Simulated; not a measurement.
## AlN: 7 runs along one coordinate

System: AlN (R3m, 2 atoms in the cell).
Method: DFT r2SCAN, scalar-relativistic, plane waves, PAW, no spin polarisation.

The 7 runs differ only in the geometry, by a shift of atoms along one path in a fixed cell. The shift s is measured from run 4: Al1 moves along the Cartesian direction (0.58, 0.58, 0.58). The structure derives from a Materials Project entry.

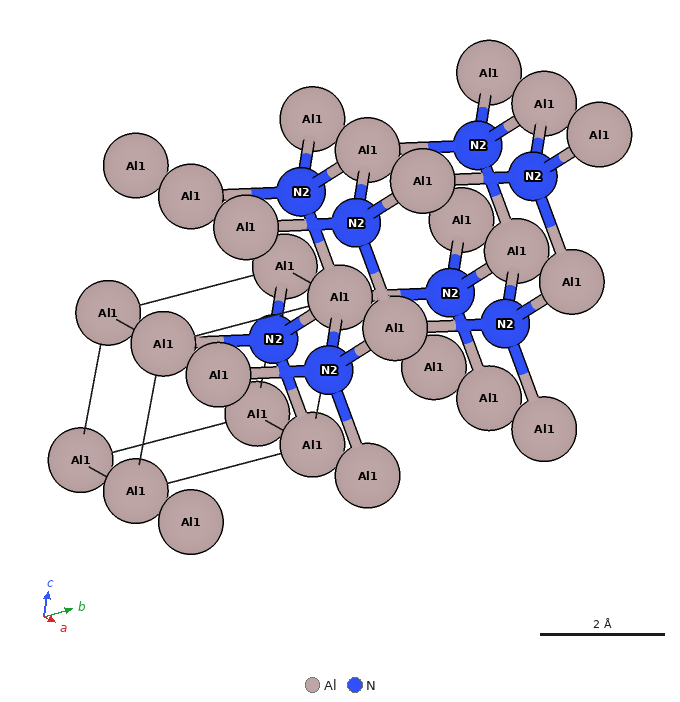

Figure 1. The structure of run 4 (ball-and-stick view of the cell of the calculation, repeated 2 × 2 × 2, seen slightly off an axis; atoms are numbered from 1 in the order of the input). An atom can appear more than once, as a periodic image.

**Input of run 4**
```yaml
crystal:
  lattice:
    - [0.0, 2.1839935596, 2.1839935596]
    - [2.1839935596, 0.0, 2.1839935596]
    - [2.1839935596, 2.1839935596, 0.0]
  atoms:
    - { symbol: Al, position: [0.0066088825, 0.0066088825, 0.0066088825] }
    - { symbol: "N", position: [0.75, 0.75, 0.75] }
basis:
  ecutwfc: 500
kpoints:
  mp_grid: { grid: [10, 10, 10] }
hamiltonian:
  xc: r2scan
scf:
  occupations: { method: gaussian, width: 0.05 }
output:
  forces: true
  stress: true
  eigenvalues: true
```

Command:
```bash
dft run input.yaml --threads 1 --pin off --max-ram 2560MiB --backend cpu --events-out ev --progress --plain --runs-dir out
```

Lattice vectors (Å) and fractional positions of run 4:
```
   0.000000    2.183994    2.183994
   2.183994    0.000000    2.183994
   2.183994    2.183994    0.000000
Al  0.006609  0.006609  0.006609
N   0.750000  0.750000  0.750000
```

Run 6 differs from it as follows:
```diff
-    - { symbol: Al, position: [0.0066088825, 0.0066088825, 0.0066088825] }
+    - { symbol: Al, position: [0.0231310886, 0.0231310886, 0.0231310886] }
```

**Results, with one run withheld**

```tsv
run	shift s of Al1 (Å)	free energy per atom, from the lowest run given (meV)	pressure (GPa)	gap on the mesh (eV)	force along the path (eV/Å)
1	−0.2500	197.91	7.09	3.67	4.815
2	−0.1500	35.24	1.73	3.79	1.896
3	−0.1000	1.48	0.60	3.86	0.843
4	0.0000	0.00	0.55	3.79	−0.665
5	0.1000	57.83	2.49	3.48	−1.560
6	0.1250	?	?	?	?
7	0.1500	100.41	3.90	3.34	−1.828
```

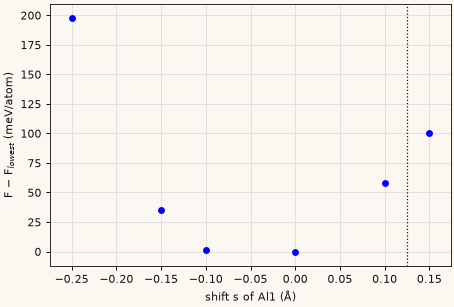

Figure 2. Free energy per atom of the runs given; the dotted line marks run 6.

What should run 6 give?

A cubic polynomial in the coordinate, fitted to the 6 runs given, misses them by at most 0.98 meV per atom. With x = s + 0.0417, it reads F = −9.453 + 64.25 x + 3811.4 x² − 6106.1 x³ (meV per atom). At run 6 it gives 78.89 meV per atom, and the run itself gives 78.29. The slope of the fit gives a force −dF/ds of −1.652 eV/Å along the path (summed over the atoms that move), and the printed forces give −1.708 eV/Å. The fit has its minimum at s = −0.0500 Å. The gap on the mesh lies between 3.34 eV (run 7) and 3.86 eV (run 3); run 6 has 3.41 eV. These are gaps of this functional on this mesh, which can miss the band edges; they aren't the measured gap.

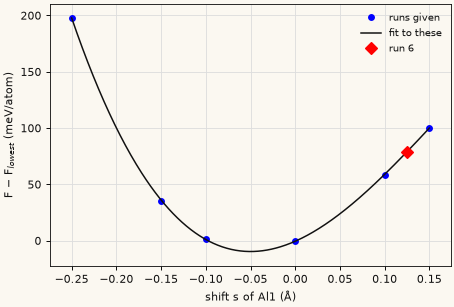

Figure 3. The fit and the withheld run.

**Output, shortened to warnings, some set-up lines, iterations and results (run 6)**
```
Basis set: ecut = 500 eV, 531 PW (Γ), exchange–correlation on 96×96×96 points (64 copies of the dense FFT grid, shifted against one another)
Symmetry: 6 space group operations
k-points: 116 of 1000 (time reversal used)
Initial density: superposition of atomic densities (neutral atoms: chi_scale 0, normalization atom), corrected by the library's trained network
[...]
SCF iter   1: F=—  HF=-928.194143 eV  |F-HF|=—  |Δ(HF+E_count)|=         —  Δρ=7.03e-3  dr2=1.12e-2  dr2_τ=1.61e-1  ethr=1.77e-3  ⟨swp⟩=4.9  Hψ=6948  notcnv=0
SCF iter   2: F=—  HF=-928.263459 eV  |F-HF|=—  |Δ(HF+E_count)|=   6.93e-2  Δρ=4.61e-3  dr2=1.92e-3  dr2_τ=2.13e-4  ethr=1.40e-4  ⟨swp⟩=2.1  Hψ=2799  notcnv=0
SCF iter   3: F=—  HF=-928.263318 eV  |F-HF|=—  |Δ(HF+E_count)|=   1.41e-4  Δρ=1.12e-3  dr2=1.69e-4  dr2_τ=3.66e-5  ethr=2.40e-5  ⟨swp⟩=1.1  Hψ=941  notcnv=0
SCF iter   4: F=—  HF=-928.263296 eV  |F-HF|=—  |Δ(HF+E_count)|=   2.17e-5  Δρ=2.17e-4  dr2=1.07e-5  dr2_τ=6.01e-7  ethr=2.11e-6  ⟨swp⟩=2.1  Hψ=1392  notcnv=0
SCF iter   5: F=—  HF=-928.263294 eV  |F-HF|=—  |Δ(HF+E_count)|=   2.19e-6  Δρ=4.57e-5  dr2=4.93e-7  dr2_τ=4.03e-8  ethr=1.34e-7  ⟨swp⟩=2.6  Hψ=1348  notcnv=0
SCF iter   6: F=-928.263294 eV  HF=-928.263294 eV  |F-HF|=2.00e-8  |Δ(HF+E_count)|=   4.23e-8  Δρ=1.47e-5  dr2=5.26e-8  dr2_τ=9.12e-10  ethr=1.25e-9  ⟨swp⟩=5.1  Hψ=4666  …
SCF 1 converged in 6 iterations: F = -928.263294 eV  dr2 = 5.26e-8
SCF converged after 6 iterations
Free energy (F): -928.263294 eV
Harris-Foulkes:  -928.263294 eV  (|F-HF|=2.00e-8)
Internal energy: -928.263294 eV  (E = F + TS)
E sigma→0 (E₀):  -928.263294 eV
Fermi energy:    8.936599 eV
--- Per-component energies (eV) ---
  E_band       = 11.461163
  E_kinetic    = 160.801690
  E_local      = -224.422395  (includes V_loc(G=0)·N_el)
  E_nonlocal   = 54.526942
  E_hartree    = 78.487921
  E_xc         = -98.883645
  E_vxc        = -119.193129  (∫ρ·V_xc dr)
  E_paw        = -602.566067  (= ΣΔE_a)
  E_vpaw       = -23.626464  (= ΣTr[D̂ρ^β])
  E_aug_tail   = 0.000016  (compensation charges beyond the density's cutoff)
  E_vtau       = 6.402229  (kinetic-family band-sum trace: ∫τ·v_τ [+ j·A + Jᵃ·Aᵃ] dr)
  E_ewald      = -296.118083
  E_core_change = -0.089673  (= ΣΔE_core)
  E_smearing   = -0.000000  (= −TS)
  E_closure    = 0.000000  (closes the sum)
  Σ components = -928.263294   (vs F -928.263294, Δ=0.00e0)
--- Forces (eV/Å), atoms counted from 1 ---
  atom   1  Al    -0.98598113    -0.98598113    -0.98598113
  atom   2  N      0.98597914     0.98597914     0.98597914
  max |Σ_I F_I| component: 1.99e-6 eV/Å
--- Stress (GPa, compression-positive) ---
        3.168184      -4.345259      -4.345259
       -4.345259       3.168184      -4.345259
       -4.345259      -4.345259       3.168184
  P = ⅓ Tr σ = 3.1682 GPa (31.682 kbar)
```

Run times: 7 timed runs behind this (r2SCAN single point; inputs of 2 atoms) took 4.5 to 4.8 s of wall time each (median 4.6 s), on one thread of Arm Neoverse V1. The hosts were shared, so the times are rough. The program was a development build.
